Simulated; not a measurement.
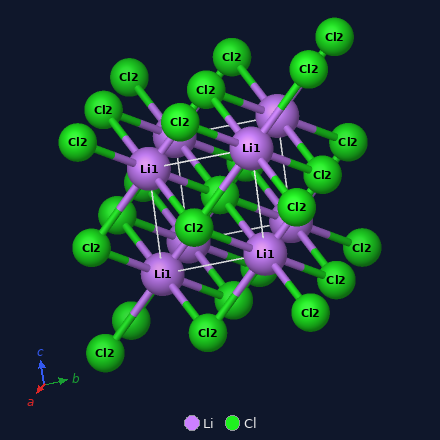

The system is LiCl (Fm-3m, No. 225; 2 atoms in the cell); the picture shows the reference structure. 
- The cell is strained homogeneously, by one strain along x and y and another along z, with fractional coordinates fixed (x, y and z along the cube axes).
- First axis: strain along x and y. Second axis: strain along z.
- The grid has 5 × 5 points.
- Points are written as (first, second).
- Energies: meV/atom, counted from the unstrained cell.
- The reference cell is the one listed in the database, not relaxed at this level.
- Theory: DFT PBEsol, scalar-relativistic, plane waves, PAW. Settings: cutoff 420 eV, k-mesh 8×8×8, gaussian smearing 0.05 eV, no spin polarisation.

Its coordinates:

```yaml
crystal:
  lattice:
    - [0.00000, 2.56476, 2.56476]
    - [2.56476, 0.00000, 2.56476]
    - [2.56476, 2.56476, 0.00000]
  atoms:
    - { symbol: Li, position: [0.00000, 0.00000, 0.00000] }
    - { symbol: Cl, position: [0.50000, 0.50000, 0.50000] }
```

Range: strain along x and y from −5.0 to 5.0 %; strain along z from −5.0 to 5.0 %.

Q: What landscape does the calculation give?

A: The lowest grid point is at (0.0 %, −2.5 %), −1.4 meV/atom from the unstrained cell. The bottom of the well lies between grid points, at about (−1.3 %, −1.3 %), about 1.1 meV/atom lower on the interpolated surface. No other kind of well shows on this grid. The highest grid point, (5.0 %, 5.0 %), lies 51.4 meV/atom above the lowest. Round the minimum the valley is somewhat tilted: raising strain along x and y shifts the best value of strain along z downwards (coupling k₁₂/√(k₁₁k₂₂) about 0.4). The gap on the k-mesh is 6.2 eV at the lowest point and runs from 5.4 to 6.7 eV over the map.

```csv
"strain along z ↓, strain along x and y →",−5.0,−2.5,0.0,2.5,5.0
5.0,12.2,5.8,12.0,27.6,50.0
2.5,9.7,0.9,4.8,18.1,38.2
0.0,10.0,−1.3,0.0,10.8,28.4
−2.5,14.2,0.0,−1.4,6.7,21.7
−5.0,23.4,6.3,2.0,7.2,19.4
```

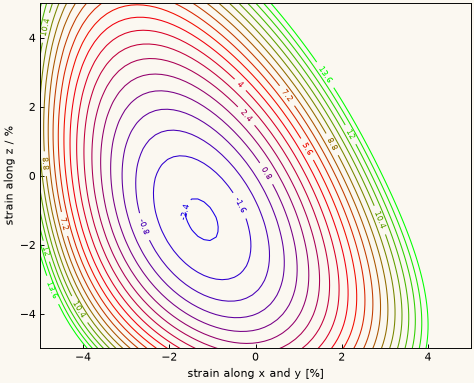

In the figure: contour lines labelled in meV/atom (none above 13.6). Between grid points the surface is interpolated.
